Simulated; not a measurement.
# Calculations on MgCl$_{2}$

## 1. Relaxation

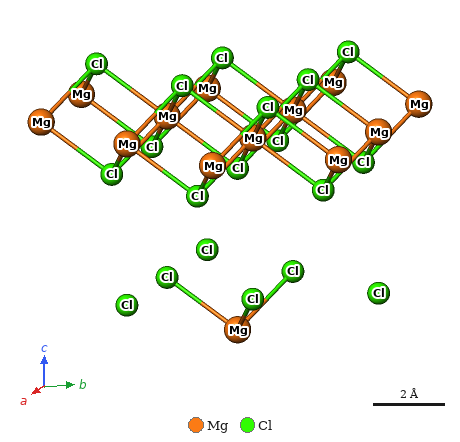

Solid MgCl$_{2}$ (set up in R-3m), before the relaxation. The picture is a ball-and-stick view of the atoms within 5.8 Å of the atom that moves most (axes of the conventional cell (3 times the calculation's cell)), seen slightly off an axis. Lengths and directions refer to the drawn axes.

Level of theory: DFT PBEsol, scalar-relativistic, plane waves, PAW.

Input file:
```yaml
crystal:
  lattice:
    - [1.8200867555, 1.0508275782, 6.0566996929]
    - [-1.8200867555, 1.0508275782, 6.0566996929]
    - [0.0, -2.1016551564, 6.0566996929]
  atoms:
    - { symbol: Mg, position: [0.0, 0.0, 0.0] }
    - { symbol: Cl, position: [0.25810109, 0.25810109, 0.25810109] }
    - { symbol: Cl, position: [0.74189891, 0.74189891, 0.74189891] }
basis:
  ecutwfc: 420
kpoints:
  mp_grid: { grid: [9, 9, 9] }
hamiltonian:
  xc: pbesol
scf:
  occupations: { method: gaussian, width: 0.02 }
output:
  forces: true
  stress: true
  eigenvalues: true
relax:
  adjacent_minimum: "off"
  f_tol: 0.005
  max_steps: 80
  cell: { stress_tol: 0.05 }
```

Q: Predict the outcome.

A: The largest moves relative to the cell, 0.054 Å, are those of Cl2 and Cl3. Cl2 goes along +c. Mg stays in place. The drawn cell changes as follows: a = b 3.640 → 3.621 Å (−0.5 %), c 18.170 → 18.928 Å (+4.2 %); the volume changes by +3.1 %. Among the contacts that change: Mg1–Cl2 2.507 → 2.499 Å. The space group stays R-3m (No. 166). Over 5 accepted moves (6 points after the start) the energy falls by 0.9 meV per atom. Largest force component: 0.044 eV/Å at the start, 0.0028 eV/Å at the end. Pressure: −0.34 GPa at the start and 0.01 GPa at the end. The SCF was repeated once at an unchanged geometry on a basis and grid sized afresh for the cell, which shifted the energy by less than 0.05 meV per atom at most.

Step by step:

```json
{"step": "0", "E − E(0), meV/atom": "0.00", "largest force component, eV/Å": "0.0444", "pressure, GPa": "-0.34", "volume, Å³/atom": "23.168", "note": ""}
{"step": "1", "E − E(0), meV/atom": "-0.43", "largest force component, eV/Å": "0.0133", "pressure, GPa": "-0.08", "volume, Å³/atom": "23.163", "note": ""}
{"step": "2", "E − E(0), meV/atom": "-0.68", "largest force component, eV/Å": "0.0053", "pressure, GPa": "0.13", "volume, Å³/atom": "23.265", "note": ""}
{"step": "3", "E − E(0), meV/atom": "-0.77", "largest force component, eV/Å": "0.0182", "pressure, GPa": "0.15", "volume, Å³/atom": "23.440", "note": ""}
{"step": "4", "E − E(0), meV/atom": "-0.87", "largest force component, eV/Å": "0.0023", "pressure, GPa": "0.06", "volume, Å³/atom": "23.738", "note": ""}
{"step": "5", "E − E(0), meV/atom": "-0.88", "largest force component, eV/Å": "0.0029", "pressure, GPa": "0.01", "volume, Å³/atom": "23.878", "note": ""}
{"step": "6", "E − E(0), meV/atom": "-0.90", "largest force component, eV/Å": "0.0028", "pressure, GPa": "0.01", "volume, Å³/atom": "23.878", "note": "same geometry, new basis"}
```

The end point in the same view:

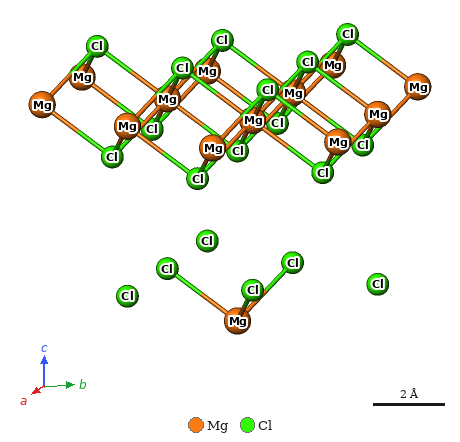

## 2. Relaxation

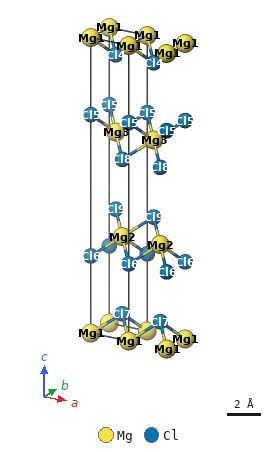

This is the input geometry for a relaxation of a crystal of MgCl2 (set up in R-3m). A ball-and-stick model of the cell of the calculation, repeated 2 × 1 × 1 with one cell outlined, seen slightly off an axis.

Case: equal strain along all axes, cell held, atoms relaxed: -1.0 %.

Method: DFT PBEsol, scalar-relativistic, plane waves, PAW.

Input
```yaml
crystal:
  lattice:
    - [3.5846106089, 0.0, 0.0]
    - [-1.7923053045, 3.10436385, 0.0]
    - [0.0, 0.0, 18.7383862856]
  atoms:
    - { symbol: Mg, position: [0.0, 0.0, 0.0] }
    - { symbol: Mg, position: [0.6666666667, 0.3333333333, 0.3333333333] }
    - { symbol: Mg, position: [0.3333333333, 0.6666666667, 0.6666666667] }
    - { symbol: Cl, position: [0.3333333333, 0.6666666667, 0.9276409279] }
    - { symbol: Cl, position: [0.0, 0.0, 0.7390257388] }
    - { symbol: Cl, position: [0.0, 0.0, 0.2609742612] }
    - { symbol: Cl, position: [0.6666666667, 0.3333333333, 0.0723590721] }
    - { symbol: Cl, position: [0.6666666667, 0.3333333333, 0.5943075945] }
    - { symbol: Cl, position: [0.3333333333, 0.6666666667, 0.4056924055] }
basis:
  ecutwfc: 420
kpoints:
  mp_grid: { grid: [9, 9, 2] }
hamiltonian:
  xc: pbesol
scf:
  occupations: { method: gaussian, width: 0.02 }
output:
  forces: true
  stress: true
  eigenvalues: true
relax:
  adjacent_minimum: "off"
  f_tol: 0.008
  max_steps: 40
```

What does the optimiser find from here?

Answer. After 1 accepted move (2 points after the start) the energy has fallen by 1.8 meV per atom. Largest force component: 0.2 eV/Å at the start, 0.004 eV/Å at the end. 1 step only repeated the SCF at the same geometry. The largest moves, 0.027 Å, are those of Cl4, Cl5, Cl6, Cl7, Cl8 and Cl9. Cl7 goes along +c. Mg stays in place. The cell doesn't change. Among the contacts that change: Mg1–Cl4 2.474 → 2.489 Å. The space group stays R-3m (No. 166). The run took about 30 core-seconds on a shared host.

Step by step:

```tsv
step	E − E(0), meV/atom	largest force component, eV/Å	note
0	0.00	0.1978	
1	-1.78	0.0040	
2	-1.78	0.0040	same geometry, SCF repeated
```

## 3. A change

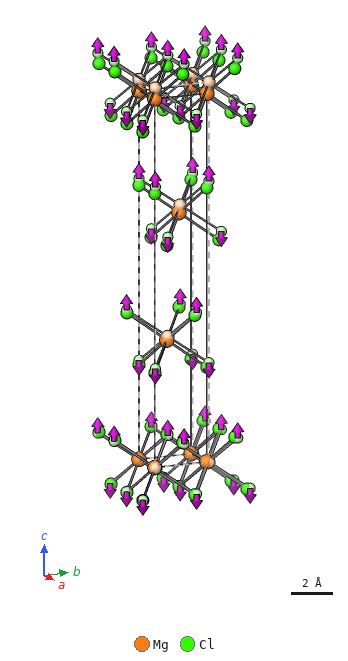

Solid MgCl$_{2}$ (set up in R-3m), drawn pale, and a changed version of it, drawn solid. The purple arrows show how the atoms are displaced (without the part that the change of the cell carries along), magnified 10 times. The picture is a ball-and-stick view of the cell of the calculation, seen slightly off an axis.

Theory: DFT PBEsol, scalar-relativistic, plane waves, PAW. Settings: plane-wave cutoff 420 eV; k-point mesh 9 × 9 × 2; occupations gaussian; smearing width 0.02 eV; no spin polarisation.

Q: Describe the change and its computed effect.

A: Equal strain along all axes, −3.0 %, is applied. The cell is then held and the atoms relaxed. It costs 12.2 meV per atom. The pressure goes from 0.0 to 2.0 GPa. The principal stresses (compression positive) are 0.4 GPa along c and 2.9 GPa across it. Cell: a = b 3.621 → 3.512 Å (−3.0 %), c 18.928 → 18.360 Å (−3.0 %). Volume −8.7 %. The largest moves relative to the cell, 0.080 Å, are those of Cl atoms. Mg stays in place. Near-neighbour distances before and after: Cl–Mg 2.499 → 2.469 Å. The space group stays R-3m (No. 166).

## 4. Series

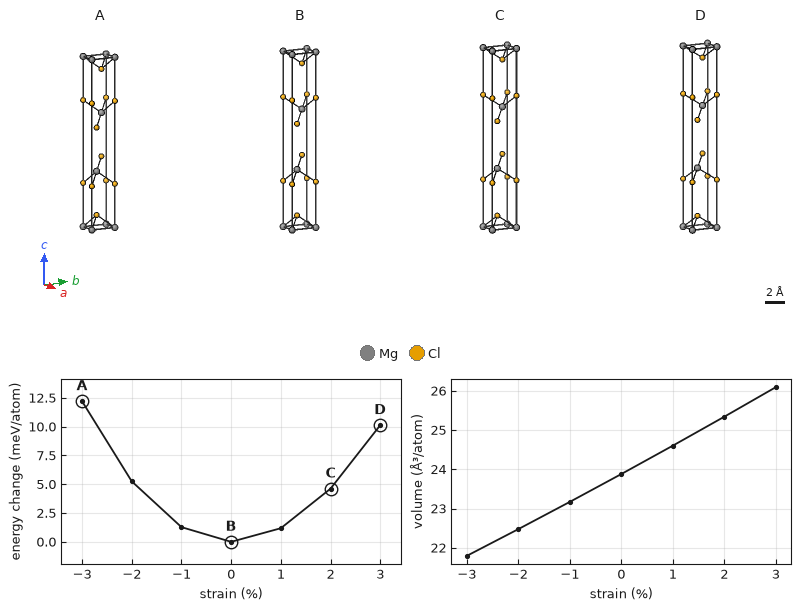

Members of a series of calculations on solid MgCl₂ (set up in R-3m), marked on the first curve. Style: ball-and-stick. Shown: the cell of the calculation, slightly off an axis.

Computed with DFT PBEsol, scalar-relativistic, plane waves, PAW. Set-up: plane-wave cutoff 420 eV; k-point mesh 9 × 9 × 2; occupations gaussian; smearing width 0.02 eV; no spin polarisation.

> Describe the series.

Equal strain along all axes, cell held, atoms relaxed. A (strain −3.0 %): energy change 12.2 meV/atom, volume 21.79 Å³ per atom. B (strain 0.0 %): energy change 0.0 meV/atom, volume 23.88 Å³ per atom. C (strain 2.0 %): energy change 4.6 meV/atom, volume 25.34 Å³ per atom. D (strain 3.0 %): energy change 10.1 meV/atom, volume 26.09 Å³ per atom. The rest compares A with D. The volume changes by +19.7 %, with a = b 3.512 → 3.729 Å (+6.2 %), c 18.360 → 19.495 Å (+6.2 %). Among the bonded contacts that change: Cl–Mg 2.469 → 2.530 Å.
